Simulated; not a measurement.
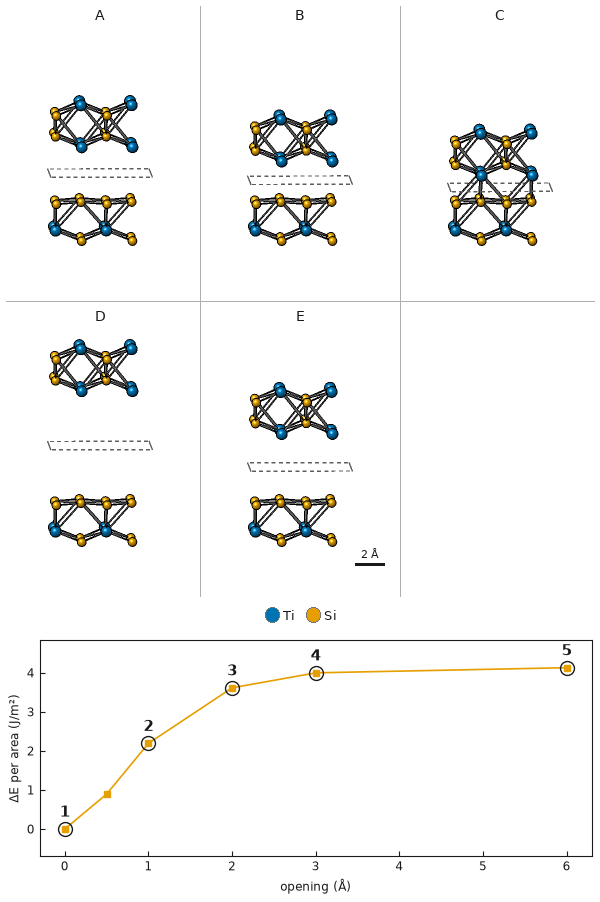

Energy scan for solid TiSi$_{2}$ (Cmcm), in which the crystal is pulled apart rigidly along the normal of the (0 −1 0) plane of the conventional cell, at a cut between a plane of Si below and one of Ti above, 1.99 Å apart. One cut stands in each cell, which starts 13.6 Å high; nothing is relaxed, and the dashed outline marks the cut. The frames are shuffled; the numbered points of the plot belong to them. Style: ball-and-stick. Shown: the layers on both sides of the cut, from the side, nearly along the cut plane.

Theory: DFT PBE, scalar-relativistic, plane waves, PAW. Settings: plane-wave cutoff 420 eV; k-point mesh 13 × 13 × 4; occupations gaussian; smearing width 0.15 eV; no spin polarisation. Energies (free energies at the smearing named) are counted from the relaxed crystal.

Q: Which frame belongs to which numbered point?

A: Point 1 is frame C (the opening 0.00 Å, 0.000 J/m²); 2 is frame B (the opening 1.00 Å, 2.194 J/m²); 3 is frame A (the opening 2.00 Å, 3.615 J/m²); 4 is frame E (the opening 3.00 Å, 3.999 J/m²); 5 is frame D (the opening 6.00 Å, 4.131 J/m²). At the widest opening, 6.00 Å, the energy has risen by 4.131 J/m², where the curve has levelled off: this is the ideal work of separation, the sum of the two unrelaxed surface energies of a slab 13.6 Å thick. The steepest rise lies between 0.50 Å and 1.00 Å, with a mean traction of about 26 GPa.

Time and hardware: 6 of the runs behind this (PBE single point; inputs of 12 atoms) needed 84 s to 3.7 min of wall time each (median 2.5 min), on 2 threads of Intel Xeon at 2.5 GHz (Skylake/Cascade Lake). Launch command: `dft run input.yaml --threads 2 --pin off --max-ram 5120MiB --backend cpu --events-out ev --progress --plain --runs-dir out`. The hosts were shared, and the program was a development build.
